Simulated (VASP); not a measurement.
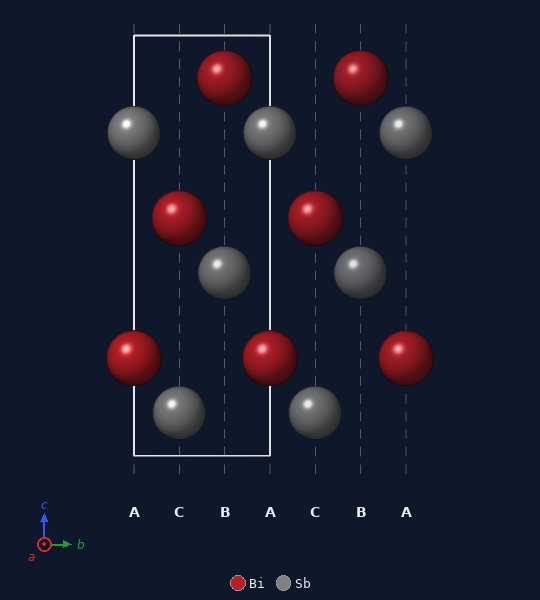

Projection along an edge of the hexagonal mesh, stacking direction c upwards. The dashed lines mark the three columns A (0, 0), B (1/3, 2/3) and C (2/3, 1/3). The sequence starts with the first layer at or above the cell's origin.

System BiSb (space group R3m, No. 160); source of the atomic positions: the geometry relaxed with VASP Kohn-Sham DFT of a periodic cell, r2SCAN, VASP PAW PBE potentials, recommended in VASP.

Read off the stacking sequence over one period.

Answer. Sb(C) – Bi(A) – Sb(B) – Bi(C) – Sb(A) – Bi(B) (six layers in 11.90 Å).

Heights of the layers:

```tsv
layer	atoms (column)	height (Å)	to next (Å)
1	Sb(C)	1.21	1.55
2	Bi(A)	2.76	2.42
3	Sb(B)	5.18	1.55
4	Bi(C)	6.73	2.42
5	Sb(A)	9.14	1.55
6	Bi(B)	10.70	2.42
```

Run time: the r2SCAN cell relaxation behind this (2 atoms in its input) took 9.8 min on one MPI rank of Intel Xeon Platinum 8488C (Sapphire Rapids). The command was `mpirun -np 1 vasp_std > vasp.out`. The host was shared with other jobs, which can slow a run.
